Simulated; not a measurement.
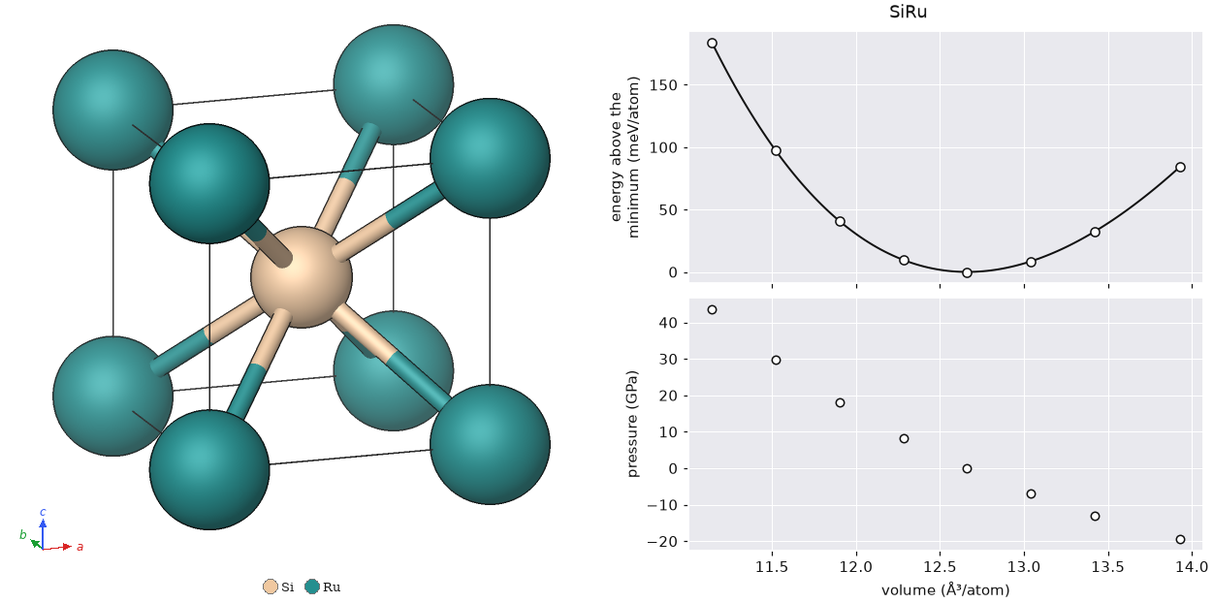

Plotted: energy above the minimum and pressure against volume for SiRu, space group Pm-3m (No. 221). The conventional cell is drawn beside the plot.

Cell as given: a = 2.937 Å, b = 2.937 Å, c = 2.937 Å, α = 90.00°, β = 90.00°, γ = 90.00°; 2 atoms.

Calculation: third-order Birch-Murnaghan fit to density functional energies at scaled volumes of the given relaxed cell, shape and atoms relaxed at each volume (as far as symmetry leaves them free); energies count from the fitted minimum; plane waves with PAW datasets, Γ-centred k mesh. Level: PBE, no spin polarisation.

- wave cutoff: 420 eV
- k mesh: 18×18×18
- occupations: Gaussian
- smearing width: 0.1 eV

What equilibrium volume and bulk modulus follow from the curve?

A third-order Birch–Murnaghan fit gives V0 = 12.66 Å³/atom, B0 = 255 GPa and B′ = 4.6.

Read off the course of the pressure.

It falls from 43.63 GPa at volume 11.142 Å³/atom to −19.37 GPa at 13.927 Å³/atom, and changes sign near 12.66 Å³/atom.

Wall time of the runs with 2 atoms in the input, where recorded: PBE single point (7 runs), 2.5 to 3 s each; PBE cell relaxation, 12 s. They ran on one thread of Intel Xeon Platinum 8488C (Sapphire Rapids). Each time covers all that its run computed. The hosts were shared with other jobs. The program was a development build.
